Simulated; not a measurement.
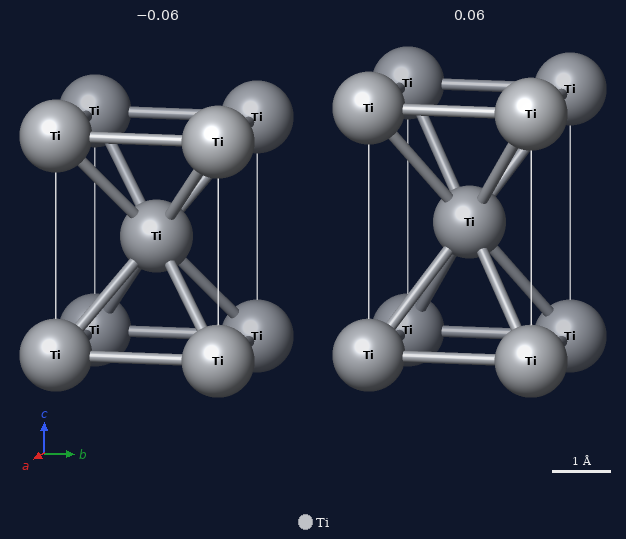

A crystal of Ti (set up in Fm-3m), under strain along c alone (the other axes held, atoms fixed by symmetry), with energies (extrapolated to zero smearing) counted from the relaxed crystal, which is the row at zero; the cubic crystal is set up in a tetragonal cell with a = a(cubic)/√2 and c = a(cubic). The picture shows the first and the last member. A ball-and-stick model of the cell of the calculation, seen slightly off an axis.

Computed with an electronic-structure code: DFT r2SCAN, scalar-relativistic, plane waves, PAW. Set-up: plane-wave cutoff 500 eV; k-point mesh 18 × 18 × 12; occupations gaussian; smearing width 0.1 eV; no spin polarisation.

```json
{"strain": "−0.06", "energy (meV/atom)": "28.60", "a (Å)": "2.906", "c (Å)": "3.864"}
{"strain": "−0.04", "energy (meV/atom)": "12.69", "a (Å)": "2.906", "c (Å)": "3.946"}
{"strain": "−0.02", "energy (meV/atom)": "3.33", "a (Å)": "2.906", "c (Å)": "4.028"}
{"strain": "0.0", "energy (meV/atom)": "0.00", "a (Å)": "2.906", "c (Å)": "4.110"}
{"strain": "0.02", "energy (meV/atom)": "?", "a (Å)": "?", "c (Å)": "?"}
{"strain": "0.04", "energy (meV/atom)": "11.51", "a (Å)": "2.906", "c (Å)": "4.275"}
{"strain": "0.06", "energy (meV/atom)": "25.16", "a (Å)": "2.906", "c (Å)": "4.357"}
```

> Fill in the missing row.

A parabola through three neighbouring rows (0.0, 0.04, 0.06) gives, with Lagrange weights, (0.3333)(0.00) + (1.0000)(11.51) + (−0.3333)(25.16) = 3.12 meV/atom. The calculation gives 3.01 meV/atom (a = 2.906 Å, c = 4.193 Å). The estimate is 0.11 meV/atom too high. From the first member to the last: Ti–Ti 2.821 → 2.995 Å.

The whole series:

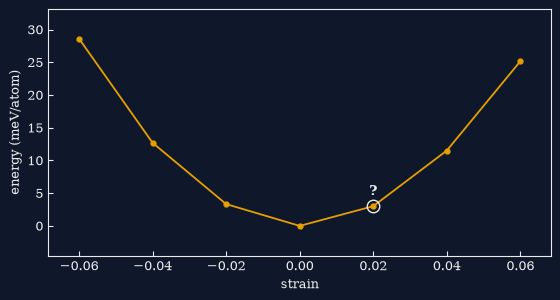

Whether another phase lies lower wasn't checked.

Timing: 7 of the runs behind this (r2SCAN single point; inputs of 2 atoms) needed 11 to 59 s of wall time each (median 45 s), on one thread of AMD EPYC (Zen 3) or Intel Xeon 6975P-C (Granite Rapids). Launch command: `dft run input.yaml --threads 1 --pin off --max-ram 2560MiB --backend cpu --events-out ev --progress --plain --runs-dir out`. The hosts were shared with other jobs. The program was a development build.
